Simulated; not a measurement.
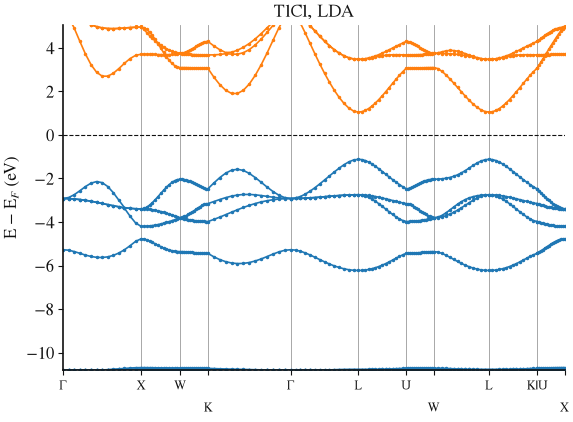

Band structure. Energies are counted from the Fermi level.

> What lattice type does the k path imply?

A face-centred cubic lattice: the path Γ–X–W–K–Γ–L–U–W–L–K|U–X runs through the special points of its Brillouin zone.

The material is rocksalt TlCl, space group Fm-3m (No. 225), 2 atoms in the primitive cell; cubic a = 6.439 Å.

LDA, built-in PAW, no spin polarisation, no spin-orbit coupling, 7×7×7 k mesh, 420 eV cutoff.

> Read off the fundamental gap and say whether it is direct.

A semiconductor. The gap along this path is 2.17 eV and direct: both edges lie at L.

> What are the direct gaps at L, X and W?

The direct gaps are 2.17 eV at L, 7.11 eV at X and 5.13 eV at W.

> How many bands meet at the valence-band top?

The top valence level at L is a single band, not degenerate (spin aside).

Spin-orbit coupling is left out, which matters for Tl. The PAW data sets were made with another functional. The usual form of TlCl is CsCl-type.

Time and hardware: the LDA band structure behind this (2 atoms in its input) needed 3.3 s of wall time on 2 threads of Arm Neoverse V1, with a peak memory of 0.32 GiB. The host was shared with other jobs. The program was a development build.
